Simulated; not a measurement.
**ZrVF6: magnetic orders on one cell**

Which pattern of moments lies lowest in ZrVF6 with PBE? It is held at the cell as deposited in COD.

Program: an electronic-structure code. Level of theory: DFT, PBE, plane waves, PAW. These are calculated values, not measurements.

## 1. The starting structure

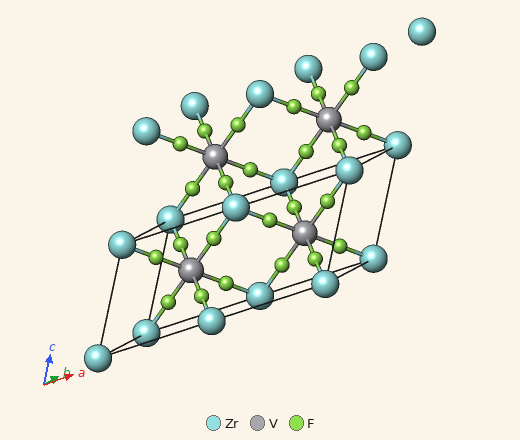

Start, viewed slightly off an axis; zirconium light teal, vanadium grey, fluorine green. 1×1×2 cells are drawn. Atoms on the faces are drawn again on the opposite ones.

Coordinates:

```
CELL_PARAMETERS angstrom
0.00000 8.12100 8.12100
4.06050 0.00000 4.06050
4.06050 4.06050 0.00000
ATOMIC_POSITIONS crystal
Zr 0.00000 0.00000 0.00000
V 0.25000 0.50000 0.50000
F 0.12287 0.75425 0.24575
F 0.12287 0.75425 0.75425
F 0.37712 0.24575 0.75425
F 0.37712 0.24575 0.24575
F 0.12287 0.24575 0.75425
F 0.37712 0.75425 0.24575
Zr 0.50000 0.00000 0.00000
V 0.75000 0.50000 0.50000
F 0.62287 0.75425 0.24575
F 0.62287 0.75425 0.75425
F 0.87712 0.24575 0.75425
F 0.87712 0.24575 0.24575
F 0.62287 0.24575 0.75425
F 0.87712 0.75425 0.24575
```

## 2. Start: parallel

File input.yaml:

```yaml
crystal:
  lattice:
    - [0.0, 8.121, 8.121]
    - [4.0605, 0.0, 4.0605]
    - [4.0605, 4.0605, 0.0]
  atoms:
    - { symbol: Zr, position: [0.0, 0.0, 0.0] }
    - { symbol: V, position: [0.25, 0.5, 0.5], spin: 2.0 }
    - { symbol: F, position: [0.122875, 0.75425, 0.24575] }
    - { symbol: F, position: [0.122875, 0.75425, 0.75425] }
    - { symbol: F, position: [0.377125, 0.24575, 0.75425] }
    - { symbol: F, position: [0.377125, 0.24575, 0.24575] }
    - { symbol: F, position: [0.122875, 0.24575, 0.75425] }
    - { symbol: F, position: [0.377125, 0.75425, 0.24575] }
    - { symbol: Zr, position: [0.5, 0.0, 0.0] }
    - { symbol: V, position: [0.75, 0.5, 0.5], spin: 2.0 }
    - { symbol: F, position: [0.622875, 0.75425, 0.24575] }
    - { symbol: F, position: [0.622875, 0.75425, 0.75425] }
    - { symbol: F, position: [0.877125, 0.24575, 0.75425] }
    - { symbol: F, position: [0.877125, 0.24575, 0.24575] }
    - { symbol: F, position: [0.622875, 0.24575, 0.75425] }
    - { symbol: F, position: [0.877125, 0.75425, 0.24575] }
  symmetry: { tolerance: 0.0003 }
hamiltonian:
  xc: pbe
  pseudopotentials: { kind: paw }
basis:
  ecutwfc: 420
magnetization:
  spin_polarized: true
scf:
  occupations: { method: fermi_dirac, width: 0.05 }
kpoints:
  mp_grid: { grid: [3, 6, 6], shift: [0, 0, 0] }
output:
  forces: true
  stress: true
  eigenvalues: true
```

Launch:

```console
> dft run input.yaml --threads 2 --pin off --max-ram 5120MiB --backend cpu --events-out ev --progress --plain --runs-dir out
```

Standard output, shortened:

```text
[...]
Pseudopotentials: kind: paw
Pseudopotential: Zr, paw, valence charge 12, recommended cutoff 420 eV (normal), Zr.paw
Pseudopotential: V, paw, valence charge 13, recommended cutoff 420 eV (normal), V.paw
Pseudopotential: F, paw, valence charge 7, recommended cutoff 420 eV (normal), F.paw
Functional definition: PBE
[...]
Crystal: 16 atoms, lattice volume = 267.793 Å³
Basis set: ecut = 420 eV, 5293 PW (Γ), exchange–correlation on 160×80×80 points (8 copies of the dense FFT grid, shifted against one another)
Bands: 85, of which v1, the nominal top of the filled ones, is band 67 counted from 1 (66 counted from 0)
Symmetry: 24 space group operations
Space group: Fm-3m (ITA 225), of the structure as read, at distance tolerance 1.9e-3 Å
Magnetic group: BNS 225.116 (UNI 1618), of the structure as read, at distance tolerance 1.9e-3 Å
k-points: 16 of 108
[...]
Starting moments: Σ|m| = 4 μB on 2 of 16 sites
[...]
SCF iter   1: F=—  HF=-23921.433018 eV  |F-HF|=—  |Δ(HF+E_count)|=         —  Δρ=9.77e-2 (↑9.77e-2 ↓4.19e-2)  dr2=4.57e1  dr2_m=3.79e0  M=6.000 μB ∫|m|=6.363 μB  β_m=0.30  ethr=3.10e-3  ⟨swp⟩=5.4  Hψ=9190  notcnv=0  defer=101
[...]
spin=Collinear: Resta preconditioning applied to the charge; magnetization (m = ρ↑ − ρ↓) channel mixes plain (no charge-response kernel on spin).
[...]
SCF iter  11: F=-23912.212131 eV  HF=-23912.212131 eV  |F-HF|=3.94e-9  |Δ(HF+E_count)|=   8.39e-8  Δρ=9.37e-7 (↑9.37e-7 ↓6.50e-7)  dr2=6.77e-9  dr2_m=2.30e-10  M=6.000 μB ∫|m|=6.143 μB  ethr=6.07e-11  ⟨swp⟩=9.2  Hψ=10855  notcnv=0
[...]
WARN: an SCF from antiferromagnetic starting moments (0.00, -2.68, 0.00, 0.00, 0.00, 0.00, 0.00, 0.00, 0.00, 2.68, 0.00, 0.00, 0.00, 0.00, 0.00, 0.00 Bohr magnetons, atom by atom) was not made, by what the run has read of turns of its moments that order reads lower: the deck asks for what [...]
SCF converged after 11 iterations
Magnetization: 6.0000 μB (70.0000 up, 64.0000 down)
Absolute magnetization: 6.1474 μB (∫|ρ↑−ρ↓|, with the PAW one-centre terms)
Spin contamination: 0.0077 ħ² per cell (⟨S²⟩ above its minimum at these occupations)
[...]
Free energy (F): -23912.212131 eV
[...]
E sigma→0 (E₀):  -23912.212130 eV
Entropy (-TS):   -0.000001 eV (-0.000 meV/atom)
Fermi energy:    6.302560 eV
[...]
--- Forces (eV/Å), atoms counted from 1 ---
  atom   1  Zr    -0.00000000     0.00000000     0.00000000
  atom   2  V      0.00000000     0.00000000     0.00000000
  atom   3  F     -0.00000001     0.68843886     0.00000001
  atom   4  F     -0.68843886     0.00000001     0.00000001
  atom   5  F      0.00000001    -0.68843886    -0.00000001
  atom   6  F      0.68843886    -0.00000001    -0.00000001
  atom   7  F     -0.00000001     0.00000001     0.68843886
  atom   8  F      0.00000001    -0.00000001    -0.68843886
[...]
--- Stress (GPa, compression-positive) ---
        3.681968      -0.000000      -0.000000
       -0.000000       3.681968       0.000000
       -0.000000       0.000000       3.681968
  P = ⅓ Tr σ = 3.6820 GPa (36.820 kbar)
--- Band table (eV; the first three rows and the last of 32) ---
[...]
```

Wall time 21 s (2 threads of Intel Xeon 6975P-C (Granite Rapids), shared host); peak memory 1 GiB.

## 3. Start: signs +−

input.yaml: that of step 2 with these lines changed.

```diff
@@ -15,3 +15,3 @@
     - { symbol: Zr, position: [0.5, 0.0, 0.0] }
-    - { symbol: V, position: [0.75, 0.5, 0.5], spin: 2.0 }
+    - { symbol: V, position: [0.75, 0.5, 0.5], spin: -2.0 }
     - { symbol: F, position: [0.622875, 0.75425, 0.24575] }
```

Launch:

```console
> dft run input.yaml --threads 2 --pin off --max-ram 5120MiB --backend cpu --events-out ev --progress --plain --runs-dir out
```

Standard output, shortened:

```text
[...]
Pseudopotentials: kind: paw
Pseudopotential: Zr, paw, valence charge 12, recommended cutoff 420 eV (normal), Zr.paw
Pseudopotential: V, paw, valence charge 13, recommended cutoff 420 eV (normal), V.paw
Pseudopotential: F, paw, valence charge 7, recommended cutoff 420 eV (normal), F.paw
Functional definition: PBE
[...]
Crystal: 16 atoms, lattice volume = 267.793 Å³
Basis set: ecut = 420 eV, 5293 PW (Γ), exchange–correlation on 160×80×80 points (8 copies of the dense FFT grid, shifted against one another)
Bands: 85, of which v1, the nominal top of the filled ones, is band 67 counted from 1 (66 counted from 0)
Symmetry: 12 space group operations
Space group: R-3m (ITA 166), of the structure as read, at distance tolerance 1.9e-3 Å
Magnetic group: BNS 166.102 (UNI 1332), of the structure as read, at distance tolerance 1.9e-3 Å
k-points: 16 of 108
[...]
Spin contamination: 2.9862 ħ² per cell (⟨S²⟩ above its minimum at these occupations)
[...]
Free energy (F): -23912.231011 eV
[...]
E sigma→0 (E₀):  -23912.231011 eV
Entropy (-TS):   -0.000000 eV (-0.000 meV/atom)
Fermi energy:    6.339538 eV
[...]
--- Forces (eV/Å), atoms counted from 1 ---
  atom   1  Zr     0.00000000    -0.00000000    -0.00000000
  atom   2  V      0.00000000     0.00000000     0.00000000
  atom   3  F      0.00107864     0.70698201    -0.00107864
  atom   4  F     -0.70698201    -0.00107864    -0.00107864
  atom   5  F     -0.00107864    -0.70698201     0.00107864
  atom   6  F      0.70698201     0.00107864     0.00107864
  atom   7  F      0.00107864    -0.00107864     0.70698201
  atom   8  F     -0.00107864     0.00107864    -0.70698201
[...]
--- Stress (GPa, compression-positive) ---
        3.623942       0.001195       0.001195
        0.001195       3.623942      -0.001195
        0.001195      -0.001195       3.623942
  P = ⅓ Tr σ = 3.6239 GPa (36.239 kbar)
--- Band table (eV; the first three rows and the last of 32) ---
[...]
```

Wall time 28 s (2 threads of Intel Xeon 6975P-C (Granite Rapids), shared host); peak memory 1 GiB.

## 4. Start: no spin

input.yaml: that of step 3 with these lines changed.

```diff
@@ -7,3 +7,3 @@
     - { symbol: Zr, position: [0.0, 0.0, 0.0] }
-    - { symbol: V, position: [0.25, 0.5, 0.5], spin: 2.0 }
+    - { symbol: V, position: [0.25, 0.5, 0.5] }
     - { symbol: F, position: [0.122875, 0.75425, 0.24575] }
@@ -15,3 +15,3 @@
     - { symbol: Zr, position: [0.5, 0.0, 0.0] }
-    - { symbol: V, position: [0.75, 0.5, 0.5], spin: -2.0 }
+    - { symbol: V, position: [0.75, 0.5, 0.5] }
     - { symbol: F, position: [0.622875, 0.75425, 0.24575] }
@@ -29,3 +29,3 @@
 magnetization:
-  spin_polarized: true
+  spin_polarized: false
 scf:
@@ -38 +38,5 @@
   eigenvalues: true
+  write_density: true
+  write_potential: true
+  elf: true
+  volumetric_format: npy
```

Launch:

```console
> dft run input.yaml --threads 2 --pin off --max-ram 5120MiB --backend cpu --events-out ev --progress --plain --runs-dir out
```

Standard output, shortened:

```text
[...]
Pseudopotentials: kind: paw
Pseudopotential: Zr, paw, valence charge 12, recommended cutoff 420 eV (normal), Zr.paw
Pseudopotential: V, paw, valence charge 13, recommended cutoff 420 eV (normal), V.paw
Pseudopotential: F, paw, valence charge 7, recommended cutoff 420 eV (normal), F.paw
Functional definition: PBE
[...]
Crystal: 16 atoms, lattice volume = 267.793 Å³
Basis set: ecut = 420 eV, 5293 PW (Γ), exchange–correlation on 160×80×80 points (8 copies of the dense FFT grid, shifted against one another)
Bands: 83, of which v1, the nominal top of the filled ones, is band 67 counted from 1 (66 counted from 0)
Symmetry: 24 space group operations
Space group: Fm-3m (ITA 225), of the structure as read, at distance tolerance 1.9e-3 Å
k-points: 16 of 108
[...]
SCF converged after 9 iterations
Free energy (F): -23908.817460 eV
[...]
E sigma→0 (E₀):  -23908.689513 eV
Entropy (-TS):   -0.255895 eV (-15.993 meV/atom)
Fermi energy:    6.111240 eV
[...]
--- Forces (eV/Å), atoms counted from 1 ---
  atom   1  Zr    -0.00000000     0.00000000     0.00000000
  atom   2  V      0.00000000    -0.00000000     0.00000000
  atom   3  F     -0.00000005     1.30202154     0.00000005
  atom   4  F     -1.30202154     0.00000005     0.00000005
  atom   5  F      0.00000005    -1.30202154    -0.00000005
  atom   6  F      1.30202154    -0.00000005    -0.00000005
  atom   7  F     -0.00000005     0.00000005     1.30202154
  atom   8  F      0.00000005    -0.00000005    -1.30202154
[...]
--- Stress (GPa, compression-positive) ---
        2.575045       0.000003       0.000003
        0.000003       2.575045      -0.000003
        0.000003      -0.000003       2.575045
  P = ⅓ Tr σ = 2.5750 GPa (25.750 kbar)
--- Band table (eV; the first three rows and the last of 16) ---
[...]
```

Wall time 12 s (2 threads of Intel Xeon 6975P-C (Granite Rapids), shared host); peak memory 0.78 GiB.

## 5. The orders side by side

Signs and moments follow the atoms V2, V10; moments are those inside the atoms' spheres.

| start | moments at the end (μB) | net moment (μB/cell) | above the lowest (meV/atom) | gap on the mesh (eV) | pressure (GPa) |
| --- | --- | --- | --- | --- | --- |
| parallel | +2.18, +2.18 | 6.00 | 1.2 | 1.36 | 3.7 |
| signs +− | +2.18, -2.18 | 0.00 | 0.0 | 1.57 | 3.6 |
| no spin | none | 0.00 | 221.3 | 0.00 | 2.6 |

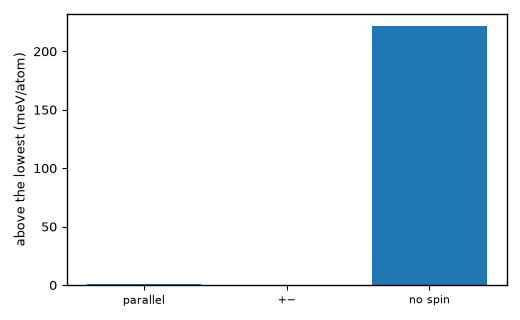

Energy of each end state above the lowest.

**Reading.** The lowest end, reached from «signs +−», has moments +2.18, -2.18 μB; the next state with moments, from «parallel», lies 1.2 meV/atom higher, too little to settle the order. Letting moments form gains 221 meV/atom against the run without spin. A gap opens in «parallel», «signs +−» alone. The lowest state stands under 3.6 GPa at this fixed cell, so relaxing could change the energy differences. Forces reach 0.7 eV/Å, as the atoms aren't relaxed. Only collinear patterns that fit this cell were tried.
